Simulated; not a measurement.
SiC

```cif
data_structure
_symmetry_space_group_name_H-M 'P 1'
_symmetry_Int_Tables_number 1
_cell_length_a 3.0776
_cell_length_b 3.0776
_cell_length_c 10.1517
_cell_angle_alpha 86.524
_cell_angle_beta 83.035
_cell_angle_gamma 60.000
_cell_volume 82.65
loop_
_atom_site_label
_atom_site_type_symbol
_atom_site_fract_x
_atom_site_fract_y
_atom_site_fract_z
_atom_site_occupancy
Si1 Si 0.57095 0.33333 0.40596 1
Si2 Si 0.70428 0.66667 0.90596 1
Si3 Si 0.13764 0.00000 0.65591 1
Si4 Si 0.33764 0.00000 0.15591 1
C1 C 0.49573 0.33333 0.59400 1
C2 C 0.02907 0.66667 0.09400 1
C3 C 0.06267 0.00000 0.84334 1
C4 C 0.26267 0.00000 0.34334 1
```

Space group P1; a cell that goes back to a database of computed crystals (as listed there, or changed since), not necessarily the ambient phase; not relaxed (largest force 1.9 eV/Å).

Theory: DFT r2SCAN, scalar-relativistic, plane waves, PAW.

In a PAW calculation such maps are meaningful between the atoms, not at the nuclei.

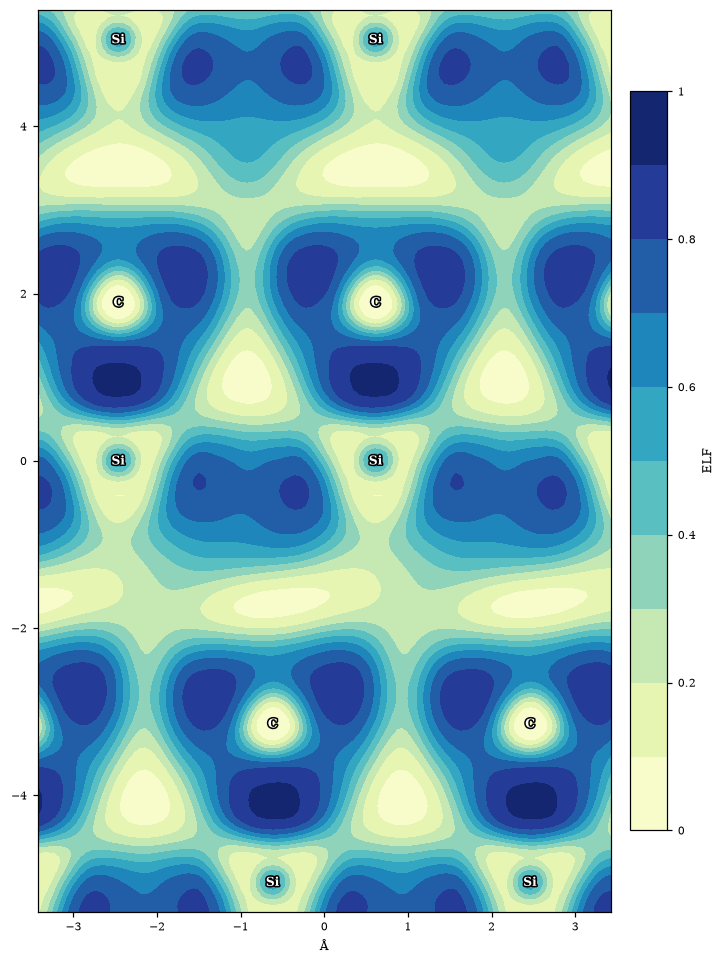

Figure 1. ELF on the (010) plane of the conventional cell.

Q: Read the bonding off the picture.

A: The section cuts through Si and C sites.
Atoms just off the plane (Si, 0.9 Å away and C, 0.9 Å away) can leave unmarked features too.
Si–C (1.89 Å): the ELF peaks at about 0.95 between the atoms; a shared electron pair.

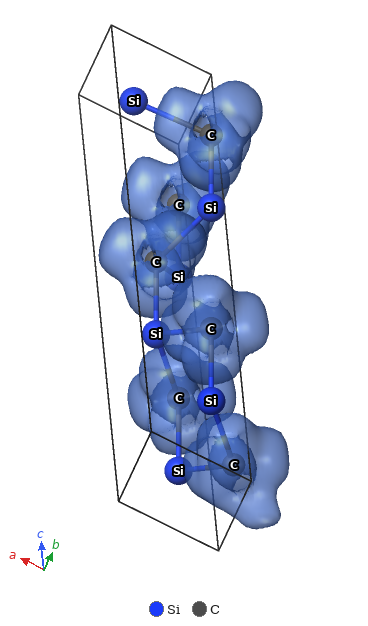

Figure 2. Isosurface of the ELF at 0.7 (blue), seen at an oblique angle. Only the valence region is drawn (cores and ρ < 0.01 e/Å³ removed). Sticks mark near contacts.

Q: Where are the electrons localised?

A: The ELF exceeds this value in three regions on C in which the atom's valence shell and bonds are merged and one joined region spread over several atoms (C, Si), in which their bonds and any lone pairs are merged, counted in one cell of 8 atoms. Regions shared between cells count once. Along the contacts the grid gives the following. Si–C (1.88 Å): the ELF peaks at about 0.95 between the atoms: localised, covalent bonding.

Q: Does the calculation make it a metal, or give it a gap?

A: It is gapped, with a Kohn–Sham gap of 0.76 eV at the computed k-points (the band edges may lie off the mesh, which would make the gap smaller).

Cost: the r2SCAN single point behind this (8 atoms in its input) needed 9.8 s (wall time) on 2 threads of AMD EPYC 9R45 (Zen 5), with a peak memory of 0.63 GiB. Launch command: `dft run input.yaml --threads 2 --pin off --max-ram 5120MiB --backend cpu --events-out ev --progress --plain --runs-dir out`. The host was shared, so the time is rough. The program was a development build.
